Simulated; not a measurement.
# Cs₂O: geometry relaxation

- system: Cs₂O (R-3m, 3 atoms in the cell)
- method: DFT PBE, scalar-relativistic, plane waves, PAW, no spin polarisation

The structure derives from an entry of the Crystallography Open Database. It belongs to a series of runs on one base structure; here: volume × 1.020.

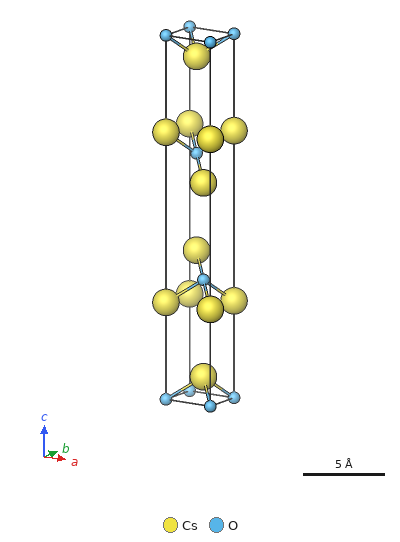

**Figure 1.** The structure as given in the input (ball-and-stick view of the cell 3 times as large as that of the calculation, set on its symmetry axes, seen slightly off an axis). An atom can appear more than once, as a periodic image. Near neighbours in the periodic cell (some may lie outside the picture): Cs has 3 O at 2.90 Å; O has 6 Cs at 2.90 Å.

## The input
```yaml
crystal:
  lattice:
    - [2.1397126697, 1.2353636859, 7.58078008]
    - [-2.1397126697, 1.2353636859, 7.58078008]
    - [0.0, -2.4707273717, 7.58078008]
  atoms:
    - { symbol: Cs, position: [0.2662697745, 0.2662697745, 0.2662697745] }
    - { symbol: Cs, position: [0.7337302255, 0.7337302255, 0.7337302255] }
    - { symbol: O, position: [0.0, 0.0, 0.0] }
basis:
  ecutwfc: 420
  ecutrho_ratio: 4
kpoints:
  mp_grid: { grid: [10, 10, 10] }
hamiltonian:
  xc: pbe
scf:
  occupations: { method: gaussian, width: 0.05 }
output:
  forces: true
  stress: true
  eigenvalues: true
relax:
  f_tol: 0.01
  max_steps: 40
  cell: { stress_tol: 0.1, fix: [volume] }
```

Command:
```bash
dft run input.yaml --threads 2 --pin off --max-ram 2662MiB --backend cpu --events-out ev --progress --plain --runs-dir out
```

## The program's output
```
basis.fft_grid_basis auto: the FFT boxes are laid along the combinations [[1, 0, -1], [0, 1, -1], [0, 0, 1]] of the cell's own vectors, 4.279, 4.279 and 7.973 Å long. The dense box has 30×30×54 points. Along the cell's own vectors, as sized, it would have 54×54×54, 3.24 times as many. Of the 12 symmetry operations that the crystal satisfies within crystal.symmetry.tolerance (time reversal apart; of a slab, those that keep its plane) the dense box along the cell's own vectors carries 12, and the one as laid loses 8 of those. basis.fft_grid_basis: typed keeps the cell's own vectors: state it where this run's energies or levels are differenced outside the engine with another run's, or held beside a run that keeps those vectors.
Engine: dft, aarch64-unknown-linux-gnu
Pseudopotentials: kind: paw
Pseudopotential: Cs, paw, valence charge 9, recommended cutoff 420 eV (normal), Cs.paw
Pseudopotential: O, paw, valence charge 6, recommended cutoff 420 eV (normal), O.paw
Functional definition: PBE
  parameter kappa = 0.804
  parameter beta = 0.06672455060314922
  exchange = pbe_x(kappa = kappa, mu = beta*pi^2/3)
  correlation = pbe_c(beta = beta)
Crystal: 3 atoms, lattice volume = 120.231 Å³
Basis set: ecut = 420 eV, 2347 PW (Γ), FFT grids on a1−a3, a2−a3, a3, exchange–correlation on 60×60×108 points (8 copies of the dense FFT grid, shifted against one another)
Bands: 16, of which v1, the nominal top of the filled ones, is band 12 counted from 1 (11 counted from 0)
Symmetry: 12 space group operations
Space group: R-3m (ITA 166), of the structure as read, at distance tolerance 4.9e-5 Å
k-points: 116 of 1000
Non-local potential: Cs, projectors of the file, l = 0: 3, l = 1: 2, l = 2: 2, l = 3: 2
Non-local potential: O, projectors of the file, l = 0: 2, l = 1: 2, l = 2: 1
PAW form: soft (Blöchl's): semilocal exchange-correlation on the pseudo side does not see the compensation charge
PAW one-centre angular grid: Cs, 194 points (default); XC on 64 Gauss nodes
PAW one-centre angular grid: O, 110 points (default); XC on 64 Gauss nodes
Initial density: superposition of atomic densities (neutral atoms: chi_scale 0, normalization atom), corrected by the library's trained network
Initial wavefunctions: pseudopotential atomic-orbital guess
Functional: x = pbe(κ = 0.804, μ = 0.2195149727645171), c = pbe(β = 0.06672455060314922)
SCF iter   1: F=—  HF=-11909.432292 eV  |F-HF|=—  |Δ(HF+E_count)|=         —  Δρ=1.88e-3  dr2=9.15e-3  ethr=1.77e-3  ⟨swp⟩=7.2  Hψ=11480  notcnv=0
preconditioner: auto → Resta (q_TF=auto, 2.086 Å⁻¹)  ε∞=3.4  [insulator: Δε(μ)=0.478 eV  Ē_g=9.877 eV  σ=0.050 eV  W_gap=1.00  n_scr=22 (ndim 8)  ℏωp=15.1 eV  f_vac=0.178  D(μ)=0.00/eV (n_scr^D=0)  ε∞_Penn≈3.4]
SCF iter   2: F=—  HF=-11909.431111 eV  |F-HF|=—  |Δ(HF+E_count)|=   1.18e-3  Δρ=8.41e-4  dr2=1.14e-3  ethr=3.81e-5  ⟨swp⟩=2.3  Hψ=4144  notcnv=0
SCF iter   3: F=—  HF=-11909.431693 eV  |F-HF|=—  |Δ(HF+E_count)|=   5.82e-4  Δρ=4.61e-4  dr2=4.91e-4  ethr=4.74e-6  ⟨swp⟩=2.1  Hψ=2542  notcnv=0
SCF iter   4: F=—  HF=-11909.432238 eV  |F-HF|=—  |Δ(HF+E_count)|=   5.45e-4  Δρ=8.50e-4  dr2=1.22e-3  ethr=2.04e-6  ⟨swp⟩=2.0  Hψ=3150  notcnv=0  recentre
SCF iter   5: F=—  HF=-11909.432112 eV  |F-HF|=—  |Δ(HF+E_count)|=   1.26e-4  Δρ=1.47e-4  dr2=3.14e-5  ethr=2.04e-6  ⟨swp⟩=2.0  Hψ=3016  notcnv=0
SCF iter   6: F=—  HF=-11909.432134 eV  |F-HF|=—  |Δ(HF+E_count)|=   2.17e-5  Δρ=1.71e-5  dr2=7.28e-7  ethr=1.31e-7  ⟨swp⟩=2.0  Hψ=2917  notcnv=0
SCF iter   7: F=-11909.432134 eV  HF=-11909.432134 eV  |F-HF|=4.49e-8  |Δ(HF+E_count)|=   5.70e-7  Δρ=5.71e-6  dr2=7.87e-8  ethr=4.17e-10  ⟨swp⟩=4.1  Hψ=10522  notcnv=0
SCF 1 converged in 7 iterations: F = -11909.432134 eV  dr2 = 7.87e-8
  greatest PAW one-centre occupation: 0.928 electrons in one spin orbital (limit 2), on the Cs atom at site 1 (counted from 0), in its partial waves of l = 0
relax step   1: F+E_penalty+E_count = -11909.43213432 eV  Δ(F+E_penalty+E_count) = +0.000e0 eV  max|allowed force component| = 7.932e-2 eV/Å  Δτ_max = 0.0000 Å  P = -0.319 GPa  Ω = 120.231 Å³  fix = [volume]  reactions: volume -0.319 GPa  (7 SCF iters, dr2 threshold 1.00e-7 eV, accepted)
Initial density: handed on by an earlier stage of this run
Initial wavefunctions: those handed on with the density
iter 1 solved again at ethr=5.36e-4 eV; its pass at ethr=3.10e-3 eV (dr2=1.29e-1 eV) is discarded
SCF iter   1: F=—  HF=-11909.440820 eV  |F-HF|=—  |Δ(HF+E_count)|=         —  Δρ=6.54e-3  dr2=1.17e-1  ethr=5.36e-4  ⟨swp⟩=1.0  Hψ=11932  notcnv=0
preconditioner: auto → Resta (q_TF=auto, 2.086 Å⁻¹)  ε∞=3.3  [insulator: Δε(μ)=0.816 eV  Ē_g=10.073 eV  σ=0.050 eV  W_gap=1.00  n_scr=22 (ndim 8)  ℏωp=15.1 eV  f_vac=0.205  D(μ)=0.00/eV (n_scr^D=0)  ε∞_Penn≈3.3]
SCF iter   2: F=—  HF=-11909.428209 eV  |F-HF|=—  |Δ(HF+E_count)|=   1.26e-2  Δρ=6.91e-3  dr2=5.51e-2  ethr=4.87e-4  ⟨swp⟩=2.0  Hψ=3058  notcnv=0
SCF iter   3: F=—  HF=-11909.419675 eV  |F-HF|=—  |Δ(HF+E_count)|=   8.53e-3  Δρ=1.39e-3  dr2=7.55e-3  ethr=2.30e-4  ⟨swp⟩=2.0  Hψ=3502  notcnv=0
SCF iter   4: F=—  HF=-11909.418124 eV  |F-HF|=—  |Δ(HF+E_count)|=   1.55e-3  Δρ=3.56e-4  dr2=3.78e-4  ethr=3.15e-5  ⟨swp⟩=2.0  Hψ=2885  notcnv=0
SCF iter   5: F=—  HF=-11909.418033 eV  |F-HF|=—  |Δ(HF+E_count)|=   9.08e-5  Δρ=9.38e-5  dr2=4.21e-5  ethr=1.57e-6  ⟨swp⟩=2.2  Hψ=3153  notcnv=0
SCF iter   6: F=—  HF=-11909.418013 eV  |F-HF|=—  |Δ(HF+E_count)|=   2.01e-5  Δρ=2.32e-5  dr2=1.17e-6  ethr=1.75e-7  ⟨swp⟩=2.7  Hψ=2925  notcnv=0
SCF iter   7: F=-11909.418014 eV  HF=-11909.418014 eV  |F-HF|=1.15e-7  |Δ(HF+E_count)|=   1.50e-6  Δρ=5.45e-6  dr2=5.99e-8  ethr=1.25e-9  ⟨swp⟩=6.3  Hψ=9849  notcnv=0
SCF 2 converged in 7 iterations: F = -11909.418014 eV  dr2 = 5.99e-8
relax step   2: F+E_penalty+E_count = -11909.41801435 eV  Δ(F+E_penalty+E_count) = +1.412e-2 eV  max|allowed force component| = 2.544e-1 eV/Å  Δτ_max = 0.0820 Å  P = +0.597 GPa  Ω = 120.231 Å³  energy of the carried Pulay correction = +7.605e-16 eV  fix = [volume]  (7 SCF iters, dr2 threshold 3.00e-7 eV, rejected (line search))
Basis set: ecut = 420 eV, 2335 PW (Γ), FFT grids on a1−a3, a2−a3, a3, exchange–correlation on 60×60×108 points (8 copies of the dense FFT grid, shifted against one another)
iter 1 solved again at ethr=3.32e-4 eV; its pass at ethr=3.10e-3 eV (dr2=7.97e-2 eV) is discarded
SCF iter   1: F=—  HF=-11909.449746 eV  |F-HF|=—  |Δ(HF+E_count)|=         —  Δρ=5.73e-3  dr2=9.58e-2  ethr=3.32e-4  ⟨swp⟩=1.0  Hψ=11958  notcnv=0
eigensolver tolerance schedule calibrated: the retry pair's looser diagonalisation under-reported the residual by θ = 0.17 (0.17/decade); ethr = c·dr2/N_el runs at the constant in force after the calibration composes with the one it found (an armed cap, an earlier calibration), c = 3.3e-2
preconditioner: auto → Resta (q_TF=auto, 2.086 Å⁻¹)  ε∞=3.4  [insulator: Δε(μ)=0.236 eV  Ē_g=9.752 eV  σ=0.050 eV  W_gap=1.00  n_scr=22 (ndim 8)  ℏωp=15.1 eV  f_vac=0.193  D(μ)=0.00/eV (n_scr^D=0)  ε∞_Penn≈3.4]
SCF iter   2: F=—  HF=-11909.443999 eV  |F-HF|=—  |Δ(HF+E_count)|=   5.75e-3  Δρ=6.90e-3  dr2=5.68e-2  ethr=1.32e-4  ⟨swp⟩=2.2  Hψ=3512  notcnv=0
SCF iter   3: F=—  HF=-11909.434825 eV  |F-HF|=—  |Δ(HF+E_count)|=   9.17e-3  Δρ=9.59e-4  dr2=3.89e-3  ethr=7.84e-5  ⟨swp⟩=2.0  Hψ=4144  notcnv=0
SCF iter   4: F=—  HF=-11909.433995 eV  |F-HF|=—  |Δ(HF+E_count)|=   8.31e-4  Δρ=3.06e-4  dr2=2.45e-4  ethr=5.37e-6  ⟨swp⟩=2.1  Hψ=2794  notcnv=0
SCF iter   5: F=—  HF=-11909.433942 eV  |F-HF|=—  |Δ(HF+E_count)|=   5.29e-5  Δρ=7.46e-5  dr2=1.34e-5  ethr=3.38e-7  ⟨swp⟩=2.0  Hψ=3248  notcnv=0
SCF iter   6: F=—  HF=-11909.433926 eV  |F-HF|=—  |Δ(HF+E_count)|=   1.56e-5  Δρ=1.68e-5  dr2=7.62e-7  ethr=1.84e-8  ⟨swp⟩=2.9  Hψ=3001  notcnv=0
SCF iter   7: F=—  HF=-11909.433927 eV  |F-HF|=—  |Δ(HF+E_count)|=   8.00e-7  Δρ=4.62e-6  dr2=6.40e-8  ethr=1.05e-9  ⟨swp⟩=2.0  Hψ=2925  notcnv=0
SCF iter   8: F=—  HF=-11909.433927 eV  |F-HF|=—  |Δ(HF+E_count)|=   5.88e-8  Δρ=1.62e-6  dr2=8.59e-9  ethr=8.83e-11  ⟨swp⟩=2.0  Hψ=3147  notcnv=0
SCF iter   9: F=—  HF=-11909.433927 eV  |F-HF|=—  |Δ(HF+E_count)|=   3.03e-9  Δρ=3.25e-7  dr2=3.82e-10  ethr=1.18e-11  ⟨swp⟩=2.0  Hψ=2947  notcnv=0
SCF iter  10: F=-11909.433927 eV  HF=-11909.433927 eV  |F-HF|=3.64e-12  |Δ(HF+E_count)|=  1.27e-10  Δρ=3.69e-8  dr2=3.18e-12  ethr=1.00e-12  ⟨swp⟩=4.4  Hψ=6790  notcnv=0
SCF 3 converged in 10 iterations: F = -11909.433927 eV  dr2 = 3.18e-12
relax step   3: F+E_penalty+E_count = -11909.43392724 eV  Δ(F+E_penalty+E_count) = -1.793e-3 eV  max|allowed force component| = 1.431e-3 eV/Å  Δτ_max = 0.0207 Å  P = -0.098 GPa  Ω = 120.231 Å³  energy of the carried Pulay correction = -3.803e-17 eV  fix = [volume]  reactions: volume -0.098 GPa  (10 SCF iters, accepted)
Initial wavefunctions: pseudopotential atomic-orbital guess (no wavefunctions were taken with the density)
iter 1 solved again at ethr=1.03e-5 eV; its pass at ethr=3.10e-3 eV (dr2=2.46e-3 eV) is discarded
SCF iter   1: F=—  HF=-11909.433916 eV  |F-HF|=—  |Δ(HF+E_count)|=         —  Δρ=1.82e-5  dr2=5.55e-8  ethr=1.03e-5  ⟨swp⟩=2.0  Hψ=14966  notcnv=0
eigensolver tolerance schedule: the retry pair's looser diagonalisation over-reported the residual by 44364.15 of it (diagonalisation noise at an unbounded share of the residual, at the tolerance the schedule requests for it); recorded, not acted on — ethr = c·dr2/N_el stays at c = 1.0e-1
preconditioner: auto → Resta (q_TF=auto, 2.086 Å⁻¹)  ε∞=3.4  [insulator: Δε(μ)=0.492 eV  Ē_g=9.877 eV  σ=0.050 eV  W_gap=1.00  n_scr=22 (ndim 8)  ℏωp=15.1 eV  f_vac=0.189  D(μ)=0.00/eV (n_scr^D=0)  ε∞_Penn≈3.4]
SCF iter   2: F=—  HF=-11909.433927 eV  |F-HF|=—  |Δ(HF+E_count)|=   1.06e-5  Δρ=1.41e-5  dr2=1.78e-7  ethr=2.31e-10  ⟨swp⟩=3.2  Hψ=4444  notcnv=0
SCF iter   3: F=—  HF=-11909.433930 eV  |F-HF|=—  |Δ(HF+E_count)|=   3.01e-6  Δρ=7.32e-6  dr2=9.43e-9  ethr=2.31e-10  ⟨swp⟩=2.0  Hψ=3016  notcnv=0
SCF iter   4: F=—  HF=-11909.433935 eV  |F-HF|=—  |Δ(HF+E_count)|=   5.31e-6  Δρ=1.37e-6  dr2=1.38e-9  ethr=3.93e-11  ⟨swp⟩=2.0  Hψ=2982  notcnv=0
SCF iter   5: F=—  HF=-11909.433936 eV  |F-HF|=—  |Δ(HF+E_count)|=   1.32e-7  Δρ=5.89e-7  dr2=4.90e-10  ethr=5.74e-12  ⟨swp⟩=2.0  Hψ=2923  notcnv=0
SCF iter   6: F=-11909.433936 eV  HF=-11909.433936 eV  |F-HF|=4.18e-11  |Δ(HF+E_count)|=   4.49e-9  Δρ=1.40e-7  dr2=3.65e-11  ethr=1.00e-12  ⟨swp⟩=3.3  Hψ=7641  notcnv=0
SCF 4 converged in 6 iterations: F = -11909.433936 eV  dr2 = 3.65e-11
relax step   4: F+E_penalty+E_count = -11909.43393552 eV  Δ(F+E_penalty+E_count) = -8.282e-6 eV  max|allowed force component| = 1.439e-3 eV/Å  Δτ_max = 0.0000 Å  P = -0.098 GPa  Ω = 120.231 Å³  fix = [volume]  reactions: volume -0.098 GPa  stress off target by 8.80e-2 GPa on what of the cell is left free  SCF on the basis re-selected at this cell (its energy is not comparable with the rows above)  (6 SCF iters)
```

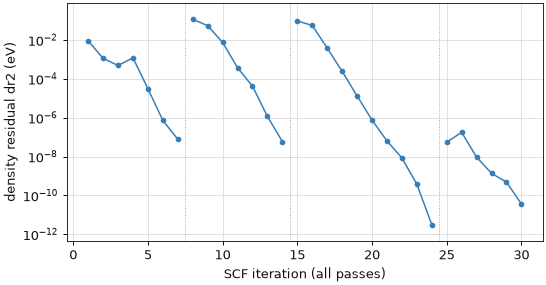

**Figure 2.** Convergence of the self-consistent field: density residual dr2 against the SCF iteration. The dotted lines part the SCF passes of the relaxation: geometry steps, rejected trials and re-solves on a re-selected basis. The passes take 7, 7, 10 and 6 iterations.

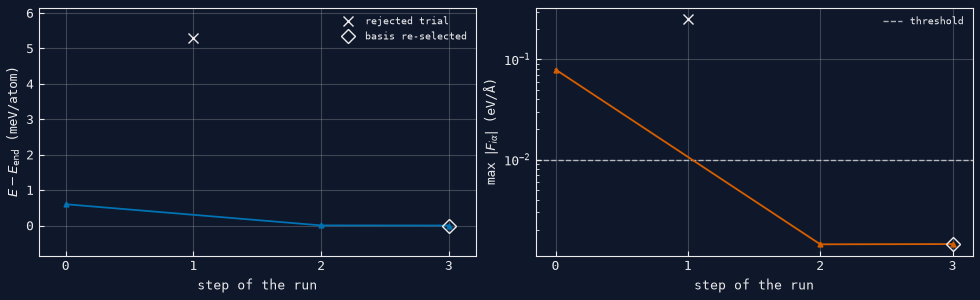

**Figure 3.** Progress of the relaxation, step by step (the first geometry is step 0 here and step 1 in the log).

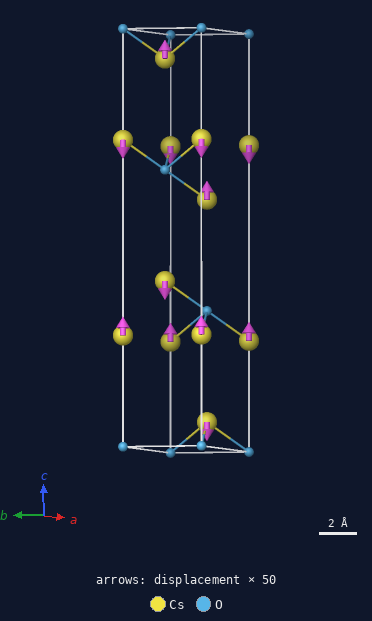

**Figure 4.** The starting structure with the displacements (without the part carried along by the change of the cell) as pink arrows, magnified 50 times (ball-and-stick view of the cell 3 times as large as that of the calculation, set on its symmetry axes, seen at an oblique angle). The largest moves relative to the cell, 0.021 Å, are those of Cs1 and Cs2. O stays in place. The drawn cell changes at constant volume: a = b 4.279 → 4.275 Å (−0.1 %), c 22.742 → 22.791 Å (+0.2 %). Distances before and after: Cs1–O3 2.904 → 2.892 Å. The space group stays R-3m (No. 166). The energy falls by 0.6 meV per atom in 2 geometry steps. Largest force component: 0.079 eV/Å at the start, 0.0014 eV/Å at the end. Pressure: −0.32 GPa at the start and −0.10 GPa at the end. The line search rejected the trial step at point 1 (counted from 0) and went back. A last SCF at the same geometry on a re-selected plane-wave basis shifts the energy by next to nothing (0.0 meV per atom). (Atoms are counted from 1 in the order of the input.)

```
basis re-selected at this cell: Δ(F+E_penalty+E_count) = -8.282e-6 eV, ΔP = -0.000 GPa vs the last step (what re-selecting the basis moved, of the pressure what is left beyond the Pulay correction that the steps carried, after the strain that the cell walked since its last selection, with what the two solves' SCF thresholds leave and, on support functions, any second-order correction that the steps lacked; it is no measure of the basis error at this ecutwfc). This SCF's stress stands 8.80e-2 GPa from its target on what of the cell is left free (relax.cell.stress_tol is 1.00e-1 GPa) and its largest allowed force component is 1.44e-3 eV/Å (relax.f_tol is 1.00e-2 eV/Å): within both
SCF converged after 6 iterations
Free energy (F): -11909.433936 eV
Harris-Foulkes:  -11909.433936 eV  (|F-HF|=4.18e-11)
Internal energy: -11909.433936 eV  (E = F + TS)
E sigma→0 (E₀):  -11909.433936 eV
Fermi energy:    5.068256 eV
--- Per-component energies (eV) ---
  E_band       = -100.142967
  E_kinetic    = 460.177397
  E_local      = -1309.166347  (includes V_loc(G=0)·N_el)
  E_nonlocal   = 108.624318
  E_hartree    = 533.036350
  E_xc         = -424.344119
  E_vxc        = -349.710902  (∫ρ·V_xc dr)
  E_paw        = -10290.718580  (= ΣΔE_a)
  E_vpaw       = -76.142266  (= ΣTr[D̂ρ^β])
  E_aug_tail   = 0.002343  (compensation charges beyond the density's cutoff)
  E_ewald      = -987.045298
  E_smearing   = -0.000000  (= −TS)
  E_closure    = -0.000000  (closes the sum)
  Σ components = -11909.433936   (vs F -11909.433936, Δ=0.00e0)
--- Forces (eV/Å), atoms counted from 1 ---
  atom   1  Cs     0.00000000     0.00000000     0.00143934
  atom   2  Cs    -0.00000000    -0.00000000    -0.00143934
  atom   3  O      0.00000000     0.00000000     0.00000000
  max |Σ_I F_I| component: 2.17e-19 eV/Å
--- Stress (GPa, compression-positive) ---
       -0.142175       0.000000      -0.000000
        0.000000      -0.142175       0.000000
       -0.000000       0.000000      -0.010232
  P = ⅓ Tr σ = -0.0982 GPa (-0.982 kbar)
--- Band table (eV; the first three rows and the last of 116) ---
  k-point 0: bands = ["-16.7465", "-16.5279", "-9.7648", "-3.8474", "-3.1044", "-3.0947", "-3.0947", "-2.9595", "-2.9595", "4.0177", "4.3338", "4.3338", "5.3104", "8.3815", "9.1385", "9.9847"]
  k-point 1: bands = ["-16.7307", "-16.5225", "-9.7764", "-3.8495", "-3.2624", "-3.1386", "-3.0589", "-3.0028", "-2.9622", "4.1104", "4.2778", "4.3666", "5.5632", "8.3762", "9.2652", "9.6670"]
  k-point 2: bands = ["-16.6877", "-16.5093", "-9.8083", "-3.8574", "-3.5032", "-3.2359", "-3.1644", "-3.0681", "-2.9846", "4.1887", "4.4163", "4.4456", "6.0254", "8.4626", "8.9819", "9.5228"]
  k-point 115: bands = ["-16.7388", "-16.5364", "-9.7627", "-3.6810", "-3.3100", "-3.0864", "-3.0864", "-2.9685", "-2.9685", "3.9540", "4.3367", "4.3367", "6.0645", "7.4763", "8.8313", "10.1469"]
--- Relaxed structure (3 steps of the walk, 2 accepted, 1 SCFs on fresh bases) ---
  F+E_penalty+E_count = -11909.43393552 eV   max|allowed force component| = 1.439e-3 eV/Å   (the final SCF, on the basis selected at the relaxed cell)
  cell:  # Å, volume = 120.2307 Å³
    - [2.137448958634032, 1.2340567316631457, 7.59684575778986]
    - [-2.137448958634032, 1.2340567316631457, 7.59684575778986]
    - [7.844462678986475e-34, -2.468113463276185, 7.596845757798]
  atoms:
    - { symbol: Cs, position: [0.2671798883560121, 0.2671798883560121, 0.26717988835601203] }
    - { symbol: Cs, position: [0.732820111643988, 0.732820111643988, 0.7328201116439877] }
    - { symbol: O, position: [5.675892693298933e-31, 5.676292732461333e-31, -1.1352326567038134e-30] }
```

## Trajectory as extended XYZ (Å, eV, eV/Å), 4 frames, from step=1 to step=4
```
3
Lattice="2.1397 1.2354 7.5808 -2.1397 1.2354 7.5808 0.0000 -2.4707 7.5808" Properties=species:S:1:pos:R:3:forces:R:3 step=1 energy=-11909.43213 pressure_GPa=-0.32
Cs    0.0000    0.0000    6.0556    0.0000   0.0000   0.0793
Cs    0.0000    0.0000   16.6867    0.0000   0.0000  -0.0793
O     0.0000    0.0000    0.0000    0.0000   0.0000   0.0000
3
Lattice="2.1391 1.2350 7.5852 -2.1391 1.2350 7.5852 0.0000 -2.4700 7.5852" Properties=species:S:1:pos:R:3:forces:R:3 step=2 energy=-11909.41801 pressure_GPa=0.60 accepted=F
Cs    0.0000    0.0000    6.1412    0.0000   0.0000  -0.2544
Cs    0.0000    0.0000   16.6143    0.0000   0.0000   0.2544
O     0.0000    0.0000    0.0000    0.0000   0.0000   0.0000
3
Lattice="2.1374 1.2341 7.5968 -2.1374 1.2341 7.5968 0.0000 -2.4681 7.5968" Properties=species:S:1:pos:R:3:forces:R:3 step=3 energy=-11909.43393 pressure_GPa=-0.10
Cs    0.0000    0.0000    6.0892    0.0000   0.0000   0.0014
Cs    0.0000    0.0000   16.7014    0.0000   0.0000  -0.0014
O     0.0000    0.0000    0.0000    0.0000   0.0000   0.0000
3
Lattice="2.1374 1.2341 7.5968 -2.1374 1.2341 7.5968 0.0000 -2.4681 7.5968" Properties=species:S:1:pos:R:3:forces:R:3 step=4 energy=-11909.43394 pressure_GPa=-0.10
Cs    0.0000    0.0000    6.0892    0.0000   0.0000   0.0014
Cs    0.0000    0.0000   16.7014    0.0000   0.0000  -0.0014
O     0.0000    0.0000    0.0000    0.0000   0.0000   0.0000
```

## Results in brief

| quantity | value |
| --- | --- |
| outcome | converged |
| space group (tolerance 0.01 Å) | R-3m (166) |
| electrons treated | 24 |
| free energy | −11909.4339 eV |
| Fermi energy | 5.068 eV |
| gap on the k-point mesh | 0.49 eV |
| pressure | −0.10 GPa |
| final volume | 120.23 Å³ |
| largest force (length of the vector) at the end | 0.001 eV/Å |
| final cell | a = 7.988 Å, b = 7.988 Å, c = 7.988 Å, α = 31.04°, β = 31.04°, γ = 31.04° |
| hardware | 2 threads of Arm Neoverse V2, 24 GiB of memory available, shared host |
| wall time | 35 s (CPU time 69 s) |
| peak memory | 0.52 GiB |
